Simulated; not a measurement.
# Single-point calculation of AgSbSe$_{2}$

AgSbSe$_{2}$ (P4/mmm, 4 atoms in the cell), computed with DFT PBEsol, scalar-relativistic, plane waves, PAW, no spin polarisation.

The structure derives from a Materials Project entry. It belongs to a series of runs on one base structure; here: a random strain and shift of atoms, as far as a chosen symmetry allows.

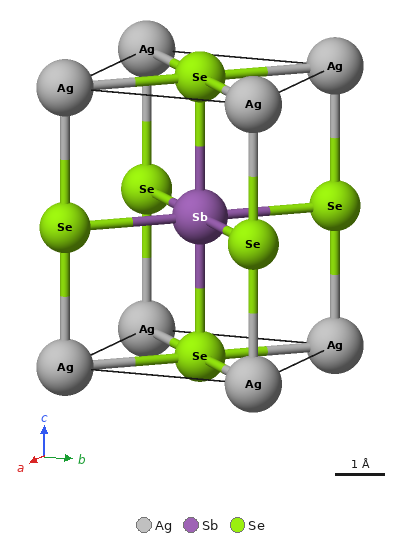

**Figure 1.** The input geometry (ball-and-stick view of the cell of the calculation, seen slightly off an axis). Near neighbours in the crystal (not all of them lie inside the picture): Ag has 6 Se at 2.97 to 3.02 Å; Sb has 6 Se at 2.97 to 3.02 Å; Se has 2 Ag at 2.97 Å and 4 Sb at 3.02 Å; Se has 4 Ag at 3.02 Å and 2 Sb at 2.97 Å.

### Input file
```yaml
crystal:
  lattice:
    - [4.2759140482, 0.0, 0.0]
    - [0.0, 4.2759140482, 0.0]
    - [0.0, 0.0, 5.9491037845]
  atoms:
    - { symbol: Ag, position: [0.0, 0.0, 0.0] }
    - { symbol: Sb, position: [0.5, 0.5, 0.5] }
    - { symbol: Se, position: [0.0, 0.0, 0.5] }
    - { symbol: Se, position: [0.5, 0.5, 0.0] }
basis:
  ecutwfc: 420
kpoints:
  mp_grid: { grid: [10, 10, 8] }
hamiltonian:
  xc: pbesol
scf:
  occupations: { method: gaussian, width: 0.1 }
output:
  forces: true
  stress: true
  eigenvalues: true
  populations: true
```

Launch command:
```bash
dft run input.yaml --threads 1 --pin off --max-ram 1331MiB --backend cpu --events-out ev --progress --plain --runs-dir out
```

### Log
```
Engine: dft, x86_64-unknown-linux-gnu
Pseudopotentials: kind: paw
Pseudopotential: Ag, paw, valence charge 19, recommended cutoff 420 eV (normal), Ag.paw
Pseudopotential: Sb, paw, valence charge 15, recommended cutoff 420 eV (normal), Sb.paw
Pseudopotential: Se, paw, valence charge 16, recommended cutoff 420 eV (normal), Se.paw
Functional definition: PBEsol
  exchange = pbesol_x
  correlation = pbesol_c
Crystal: 4 atoms, lattice volume = 108.770 Å³
Basis set: ecut = 420 eV, 2115 PW (Γ), exchange–correlation on 60×60×80 points (8 copies of the dense FFT grid, shifted against one another)
Bands: 40, of which v1, the nominal top of the filled ones, is band 33 counted from 1 (32 counted from 0)
Symmetry: 16 space group operations
Space group: P4/mmm (ITA 123), of the structure as read, at distance tolerance 4.8e-5 Å
k-points: 105 of 800
Non-local potential: Ag, projectors of the file, l = 0: 3, l = 1: 2, l = 2: 2, l = 3: 1
Non-local potential: Sb, projectors of the file, l = 0: 2, l = 1: 2, l = 2: 2, l = 3: 2
Non-local potential: Se, projectors of the file, l = 0: 2, l = 1: 2, l = 2: 3, l = 3: 1
PAW form: soft (Blöchl's): semilocal exchange-correlation on the pseudo side does not see the compensation charge
PAW frozen core: Ag, regenerated for the run's functional, and the local potential with it (the file was generated under x = pbe(κ = 0.804, μ = 0.2195149727645171), c = pbe(β = 0.06672455060314922))
PAW frozen core: Sb, regenerated for the run's functional, and the local potential with it (the file was generated under x = pbe(κ = 0.804, μ = 0.2195149727645171), c = pbe(β = 0.06672455060314922))
PAW frozen core: Se, regenerated for the run's functional, and the local potential with it (the file was generated under x = pbe(κ = 0.804, μ = 0.2195149727645171), c = pbe(β = 0.06672455060314922))
PAW one-centre angular grid: Ag, 590 points (default); XC on 64 Gauss nodes
PAW one-centre angular grid: Sb, 590 points (default); XC on 64 Gauss nodes
PAW one-centre angular grid: Se, 590 points (default); XC on 64 Gauss nodes
Initial density: superposition of atomic densities (neutral atoms: chi_scale 0, normalization atom), corrected by the library's trained network
Initial wavefunctions: pseudopotential atomic-orbital guess
Functional: x = pbesol(κ = 0.804, μ = 0.12345679012345678), c = pbesol(β = 0.046)
SCF iter   1: F=—  HF=-24778.686852 eV  |F-HF|=—  |Δ(HF+E_count)|=         —  Δρ=5.13e-3  dr2=5.10e-2  ethr=1.77e-3  ⟨swp⟩=7.1  Hψ=16067  notcnv=0  defer=9
preconditioner: auto → LDOS  [metal: Δε(μ)=0.022 eV  Ē_g=8.486 eV  σ=0.100 eV  W_gap=0.12  n_scr=28 (ndim 8)  ℏωp=18.8 eV  f_vac=0.034  D(μ)=1.15/eV (n_scr^D=2)  β→1.0]
SCF iter   2: F=—  HF=-24778.685528 eV  |F-HF|=—  |Δ(HF+E_count)|=   1.32e-3  Δρ=4.99e-3  dr2=4.45e-2  ethr=7.73e-5  ⟨swp⟩=2.1  Hψ=8632  notcnv=0  defer=196
SCF iter   3: F=—  HF=-24778.674637 eV  |F-HF|=—  |Δ(HF+E_count)|=   1.09e-2  Δρ=4.48e-4  dr2=4.18e-4  ethr=6.75e-5  ⟨swp⟩=2.0  Hψ=5768  notcnv=0  defer=196
SCF iter   4: F=—  HF=-24778.674589 eV  |F-HF|=—  |Δ(HF+E_count)|=   4.71e-5  Δρ=7.60e-5  dr2=6.69e-6  ethr=6.34e-7  ⟨swp⟩=2.0  Hψ=6976  notcnv=0  defer=196
SCF iter   5: F=—  HF=-24778.674563 eV  |F-HF|=—  |Δ(HF+E_count)|=   2.66e-5  Δρ=2.27e-5  dr2=4.59e-7  ethr=1.01e-8  ⟨swp⟩=2.0  Hψ=6013  notcnv=0  defer=195
SCF iter   6: F=-24778.674563 eV  HF=-24778.674563 eV  |F-HF|=1.22e-8  |Δ(HF+E_count)|=   1.22e-8  Δρ=5.65e-6  dr2=3.03e-8  ethr=1.52e-10  ⟨swp⟩=9.9  Hψ=19454  notcnv=0
SCF 1 converged in 6 iterations: F = -24778.674563 eV  dr2 = 3.03e-8
  greatest PAW one-centre occupation: 1.001 electrons in one spin orbital (limit 2), on the Ag atom at site 0 (counted from 0), in its partial waves of l = 0
SCF converged after 6 iterations
Free energy (F): -24778.674563 eV
Harris-Foulkes:  -24778.674563 eV  (|F-HF|=1.22e-8)
Internal energy: -24778.668906 eV  (E = F + TS)
E sigma→0 (E₀):  -24778.671735 eV
Entropy (-TS):   -0.005656 eV (-1.414 meV/atom)
Fermi energy:    8.260003 eV
--- Per-component energies (eV) ---
  E_band       = -1334.473701
  E_kinetic    = 962.109536
  E_local      = -9412.847969  (includes V_loc(G=0)·N_el)
  E_nonlocal   = -735.679164
  E_hartree    = 4421.897694
  E_xc         = -521.849663
  E_vxc        = -519.158808  (∫ρ·V_xc dr)
  E_paw        = -12071.735600  (= ΣΔE_a)
  E_vpaw       = -472.692502  (= ΣTr[D̂ρ^β])
  E_aug_tail   = -0.000888  (compensation charges beyond the density's cutoff)
  E_ewald      = -7423.234349
  E_core_change = 2.671497  (= ΣΔE_core)
  E_smearing   = -0.005656  (= −TS)
  E_closure    = 0.000000  (closes the sum)
  Σ components = -24778.674563   (vs F -24778.674563, Δ=0.00e0)
--- Forces (eV/Å), atoms counted from 1 ---
  atom   1  Ag    -0.00000000    -0.00000000     0.00000000
  atom   2  Sb     0.00000000     0.00000000     0.00000000
  atom   3  Se    -0.00000000     0.00000000     0.00000000
  atom   4  Se     0.00000000    -0.00000000     0.00000000
  max |Σ_I F_I| component: 3.16e-30 eV/Å
--- Stress (GPa, compression-positive) ---
       -8.502321       0.000000       0.000000
        0.000000      -8.502321       0.000000
        0.000000       0.000000      -9.216416
  P = ⅓ Tr σ = -8.7404 GPa (-87.404 kbar)
--- Band table (eV; the first three rows and the last of 105) ---
  k-point 0: bands = ["-82.3091", "-45.8556", "-45.8292", "-45.8292", "-39.6082", "-39.6075", "-39.5414", "-39.5414", "-39.5205", "-39.0638", "-39.0388", "-39.0388", "-38.9687", "-38.9683", "-21.2332", "-21.2261", "-21.2033", "-21.2033", "-21.1992", "-5.2998", "-3.8293", "0.6091", "3.4315", "4.8456", "4.8456", "5.0501", "5.1816", "5.2294", "5.2294", "5.2869", "6.8037", "7.3030", "7.3030", "8.9615", "11.6144", "11.6144", "11.9708", "12.7065", "15.2905", "15.2905"]
  k-point 1: bands = ["-82.3091", "-45.8556", "-45.8292", "-45.8292", "-39.6082", "-39.6075", "-39.5414", "-39.5414", "-39.5205", "-39.0638", "-39.0388", "-39.0388", "-38.9687", "-38.9683", "-21.2332", "-21.2261", "-21.2033", "-21.2033", "-21.1992", "-5.2742", "-3.8571", "0.4950", "3.6423", "4.7956", "4.7956", "5.0508", "5.1817", "5.2229", "5.3074", "5.3074", "6.8126", "7.2671", "7.2671", "9.2669", "11.5771", "11.5771", "11.9859", "12.1087", "15.4343", "15.4343"]
  k-point 2: bands = ["-82.3091", "-45.8556", "-45.8292", "-45.8292", "-39.6082", "-39.6075", "-39.5414", "-39.5414", "-39.5205", "-39.0638", "-39.0388", "-39.0388", "-38.9687", "-38.9683", "-21.2332", "-21.2261", "-21.2033", "-21.2033", "-21.1992", "-5.2070", "-3.9308", "0.2735", "3.9614", "4.7127", "4.7127", "5.0524", "5.1820", "5.3342", "5.4650", "5.4650", "6.8391", "7.1724", "7.1724", "10.0214", "10.8572", "11.5006", "11.5006", "12.0244", "15.4695", "15.7179"]
  k-point 104: bands = ["-82.3091", "-45.8556", "-45.8295", "-45.8295", "-39.6083", "-39.6074", "-39.5414", "-39.5414", "-39.5204", "-39.0637", "-39.0388", "-39.0388", "-38.9688", "-38.9682", "-21.2304", "-21.2267", "-21.2042", "-21.2042", "-21.1960", "-4.2087", "-3.7675", "-0.7749", "3.1640", "3.1640", "4.2716", "5.3676", "5.3676", "5.4299", "5.4512", "5.6403", "5.6403", "6.5366", "7.5442", "8.5623", "11.7152", "12.4862", "12.4862", "14.1467", "14.1467", "14.5013"]
--- Löwdin populations: 4 sites ---
  site symbol       q [e]
     0     Ag     18.4823
     1     Sb     14.4989
     2     Se     16.3483
     3     Se     16.4950
  spilling = 0.002659 (of n_electrons = 66.000000)
```

### File populations.tsv
```
# site	symbol	l	j	q
# orbitals = lowdin
# n_electrons = 66.000000
# spilling = 0.002659
0	Ag	0_4S	-	1.997998
0	Ag	0_5S	-	0.601424
0	Ag	1_4P	-	5.999363
0	Ag	2_4D	-	9.883549
1	Sb	0_5S	-	1.910933
1	Sb	1_5P	-	2.588714
1	Sb	2_4D	-	9.999268
2	Se	0_4S	-	1.910247
2	Se	1_4P	-	4.438111
2	Se	2_3D	-	9.999897
3	Se	0_4S	-	1.913796
3	Se	1_4P	-	4.581298
3	Se	2_3D	-	9.999923
```

### Summary

- outcome: converged
- space group (tolerance 0.01 Å): P4/mmm (123)
- electrons treated: 66
- free energy: −24778.6746 eV
- Fermi energy: 8.260 eV
- gap on the k-point mesh: none (metallic)
- pressure: −8.74 GPa
- largest force (length of the vector): under 0.001 eV/Å
- hardware: 1 thread of an x86-64 CPU, shared host
- wall time: 16 s
- peak memory: 0.71 GiB

### Notes

The cell is under a tension of 8.7 GPa at this level, so it is not at its equilibrium volume.
